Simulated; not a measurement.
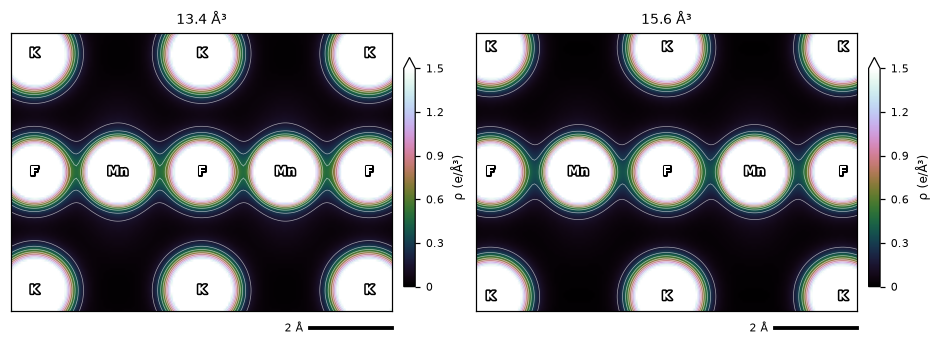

KMnF₃. The valence electron density of cells scaled evenly to different volumes (given per atom above each panel), on the (101) plane of each (indices in the axes of the cell below), at one length scale and on one colour scale.

Spin-polarised.

Method: DFT r2SCAN, scalar-relativistic, plane waves, PAW.

The largest cell:

```xyz
5
Lattice="4.2690 0.0000 0.0000 0.0000 4.2690 0.0000 0.0000 0.0000 4.2690" Properties=species:S:1:pos:R:3 pbc="T T T"
K     2.1345    2.1345    2.1345
Mn    0.0000    0.0000    0.0000
F     2.1345    0.0000    0.0000
F     0.0000    2.1345    0.0000
F     0.0000    0.0000    2.1345
```

| volume (Å³/atom) | Mn–F contact in the plane (Å) | ρ at its midpoint (e/Å³) | pressure (GPa) | gap on the mesh (eV) | largest moment (μB) | 
| --- | --- | --- | --- | --- | --- |
| 13.36 | 2.029 | 0.476 | 8.4 | 1.85 | 4.15 | 
| 14.68 | 2.093 | ? | ? | ? | ? | 
| 15.56 | 2.135 | 0.365 | −3.7 | 2.13 | 4.27 | 

What values belong in the row with question marks?

Over the known rows ln ρ falls by 2.50 per Å of Mn–F distance (the line through the two), which gives 0.405 e/Å³ at 2.093 Å; the calculation gives 0.404 e/Å³. For the pressure, a straight line in volume between the neighbouring rows gives 1.1 GPa; the calculation gives 0.0, lower because pressure rises ever faster on compression. For the gap on the mesh, a straight line in volume between the neighbouring rows gives 2.02 eV; the calculation gives 2.02. For the largest moment, a straight line in volume between the neighbouring rows gives 4.22 μB; the calculation gives 4.23.

Run times: 3 timed runs behind this (r2SCAN single point; inputs of 5 atoms) needed 30 to 76 s of wall time each, on one thread of Arm Neoverse V2 or Intel Xeon at 2.5 GHz (Skylake/Cascade Lake). Launch command: `dft run input.yaml --threads 1 --pin off --max-ram 2560MiB --backend cpu --events-out ev --progress --plain --runs-dir out`. The hosts were shared, so the times are rough. The program was a development build.
